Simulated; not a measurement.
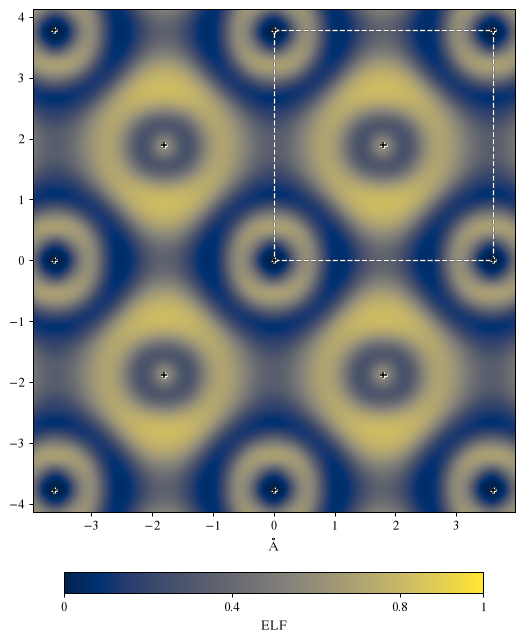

The ELF on a plane through atoms (crosses mark nuclei in the plane).

Level of theory: Kohn-Sham DFT of a periodic cell, PBEsol, built-in PAW.

Candidates:
A. Rh, a = 3.87 Å, b = 3.87 Å, c = 3.87 Å, α = 90.00°, β = 90.00°, γ = 90.00°. Space group Fm-3m; computed pressure about −18 GPa in this cell.
B. TiSi, a = 3.61 Å, b = 4.21 Å, c = 3.78 Å, α = 90.00°, β = 90.00°, γ = 90.00°. Space group Cmmm; a structure from a database of computed crystals, not necessarily the ambient phase.
C. AlGaAs2, a = 4.04 Å, b = 4.04 Å, c = 19.77 Å, α = 90.00°, β = 90.00°, γ = 120.00°. Space group R3m; a structure from a database of computed crystals, not necessarily the ambient phase.

### Which candidate gave the map?

Candidate B: TiSi on the (010) plane of the conventional cell, which holds Ti and Si. Ti–Si (2.61 Å): the ELF peaks at about 0.75 in the valence shell of Si, 0.9 Å from its nucleus, and is about 0.40 at the midpoint.

Run times: 3 timed runs behind this (PBEsol single point) took 2.8 to 19 s of wall time each, on one thread of Intel Xeon at 2.3 GHz. The hosts were shared with other jobs. The program was a development build.
